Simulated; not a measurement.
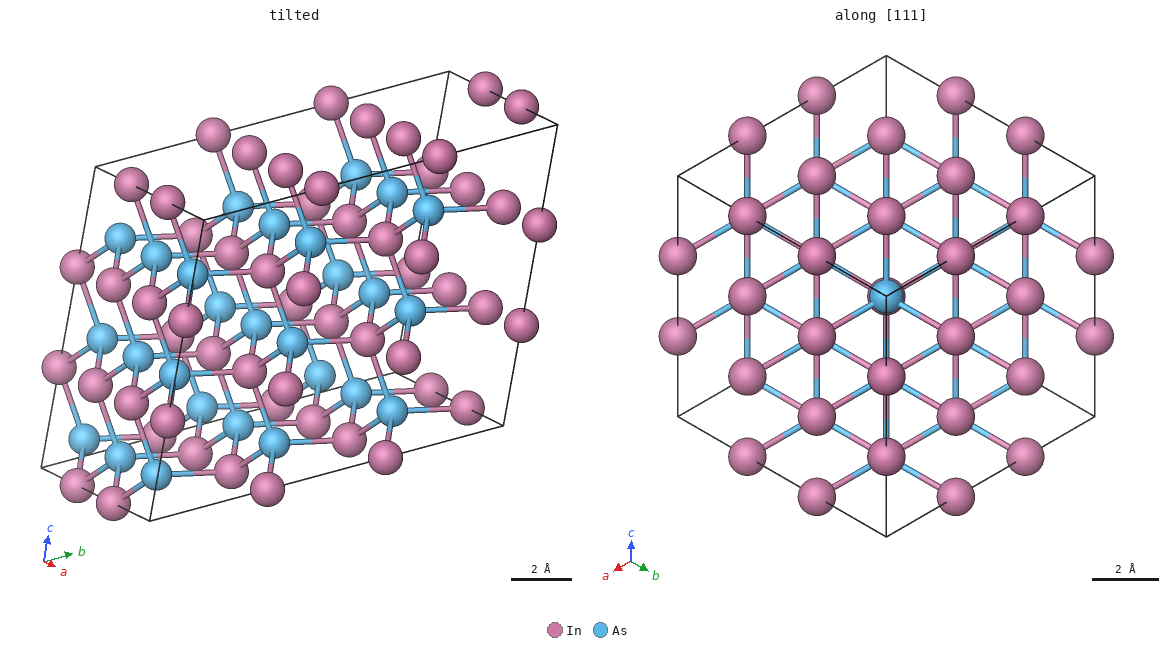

View slightly off an axis and along [111], drawn as a ball-and-stick model. The parallelepiped is the simulation cell.

Characterise what is shown.

Formula: In26As27. The symmetry is that of F-43m (No. 216), on a face-centred cubic lattice. The cell has 53 atoms, namely 26 In, 27 As. Each In atom has four As in a tetrahedral arrangement at about 2.6 Å around it. Counting atoms within bonding range gives coordination numbers of As 3 to 4 (mean 3.9). The bonds build a three-dimensional framework.

The initial geometry was a structure as deposited in the Crystallography Open Database, repeated into a supercell with a point defect put in. Earlier steps of the study may have refined or changed the cell and positions. It was run through an electronic-structure code as a DFT input.

At this level of theory the cell isn't at rest (force components up to 0.7 eV/Å), so its distances can differ from those at equilibrium, the more so the softer the solid.

Run time: a run of the calculation behind this (53 atoms in its input) needed 1.9 min (wall time) on 4 threads of Arm Neoverse V1, with a peak memory of 6.2 GiB. The host was shared with other jobs. The program was a development build.
